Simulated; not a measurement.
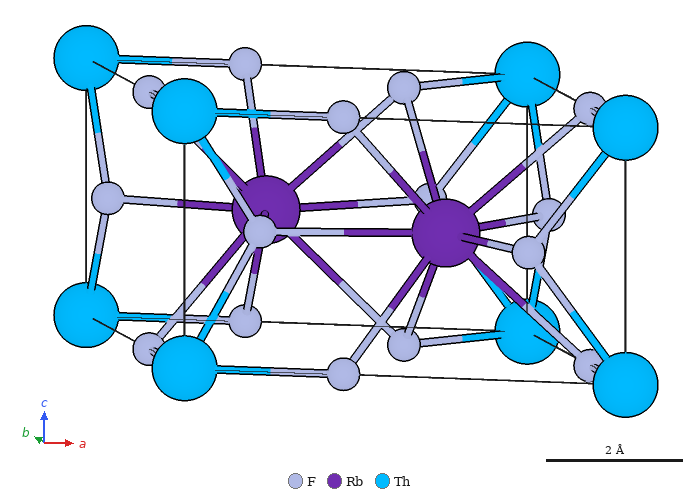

Structure drawing (ball-and-stick), viewed slightly off an axis. The lines enclose the conventional unit cell; boundary atoms appear with their images. Cell: a = 6.84 Å, b = 6.84 Å, c = 3.83 Å, α = 90.00°, β = 90.00°, γ = 120.00°.

Provenance: a structure as deposited in the Crystallography Open Database, scaled to 99.7 % of the listed volume; not relaxed. A calculation with the program used it as input.

Characterise what is shown.

Answer. The formula is Rb$_{2}$ThF$_{6}$. It takes space group P-62m (No. 189) on a primitive hexagonal lattice. Cell content 2 Rb, 1 Th, 6 F; Z = 1. Rb bonds to nine F at about 2.8 to 2.9 Å. Th bonds to nine F at about 2.4 Å. F takes two kinds of site: 3g with two Rb and two Th in a distorted tetrahedral arrangement (about 2.8 Å to Rb, 2.4 Å to Th); 3f with four Rb and one Th (about 2.9 Å to Rb, 2.5 Å to Th). With all bonds counted the structure is a three-dimensional framework. Leaving out the bonds to Rb, what remains is ThF6 chains along [001].

Run with DFT, PAW plane waves, PBE and these settings: plane waves up to 420 eV, k-points about 0.23 Å⁻¹ apart, Fermi-Dirac smearing of 0.1 eV, no spin polarisation.

What does the calculation say: metal or gapped?

Answer. An insulator at this level, with a gap of 5.64 eV on the k-mesh.

What are the atomic charges by Bader's partition?

Answer. Rb +0.89 e; Th +2.94 e; F -0.79 e.

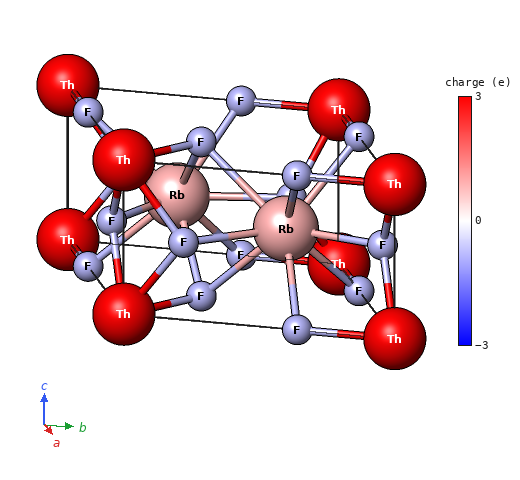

The atoms coloured by those charges. The run's cell of 9 atoms is drawn, so axes and origin can differ from the first picture.

Is the structure relaxed at this level of theory?

Answer. No. The largest force is 1.19 eV/Å, on F. The pressure is -1.1 GPa, so the cell would contract. The stress isn't hydrostatic: its largest component is 1.7 GPa in size.

Timing: the run behind this (9 atoms in its input) took 91 s on one thread (processor not recorded). The program was a development build.
